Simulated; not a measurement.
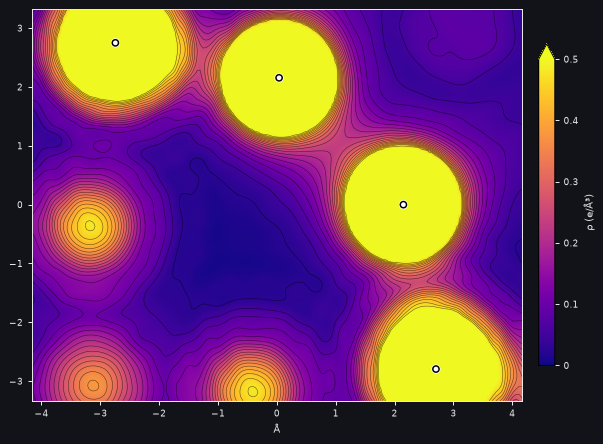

A point defect in InSe, in a 64-site supercell (relaxed): valence pseudo-density, on a plane through the defect site (centre) and two of its neighbours; periodic copies of the defect may show near the edges. Circles mark nuclei.

Host space group C2/m; k mesh 1×1×1 (Γ alone, too coarse to place levels well against the band edges), Gaussian smearing of 0.05 eV; spin-polarised. The whole host distorts in the relaxation (its database cell isn't a minimum at this level), so more than the defect changes. The defect started at one place with small seeded moments; other sites and spin states weren't tried.

The calculation used DFT PBE, scalar-relativistic, plane waves, PAW.

Which defect is it: a selenium vacancy, interstitial H or an indium vacancy?

Answer. A selenium vacancy: the site holds no atom, and the density that its bonds or shells gave is missing. Counted by group (filled d shells left out), the cell holds 6 valence electrons fewer than the perfect one, and no moment.

Run times: 2.7 min (neutral defect) and 14 s (perfect supercell), on 8 threads of Intel(R) Xeon(R) Platinum 8488C (Sapphire Rapids), with other jobs on the host.
